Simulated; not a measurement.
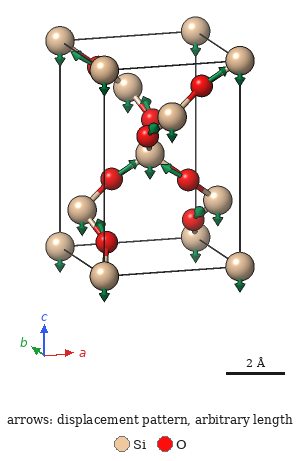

Normal modes of solid SiO2, space group I-42d (No. 122), at the zone centre. The optical levels lie at 136 (×2), 333, 358, 415, 426, 447 (×2), 767, 781 (×2), 1079, 1089 (×2), 1120 cm⁻¹. One mode is drawn. The green arrows are the displacements of the atoms (eigenvector over the root of the mass), of arbitrary overall length and sign. The picture is a ball-and-stick view of the conventional cell (2 times the calculation's cell), seen slightly off an axis. Lengths and directions refer to the drawn axes.

Computed with DFT LDA, scalar-relativistic, plane waves, PAW. (plane-wave cutoff 420 eV; k-point mesh 8 × 8 × 8; occupations fixed; no spin polarisation)

Frequencies are those without the non-analytic (LO–TO) term.

Q: To which level does it belong?

A: The level at 1079 cm⁻¹. This is the B₂ mode, optical level 9 of 11, counted from below, infrared- and Raman-active by symmetry. Of the bonds it mainly stretches O–Si, some lengthening while others shorten; the kinetic energy is shared as O 76 %, Si 24 %. Its infrared intensity is 31 (D/Å)²/amu.

Timing: a run of the LDA phonon calculation behind this took 3.8 min (wall time) on 2 threads of Intel Xeon Platinum 8259CL (Skylake/Cascade Lake), with a peak memory of 2.1 GiB. The host was shared with other jobs. The program was a development build.
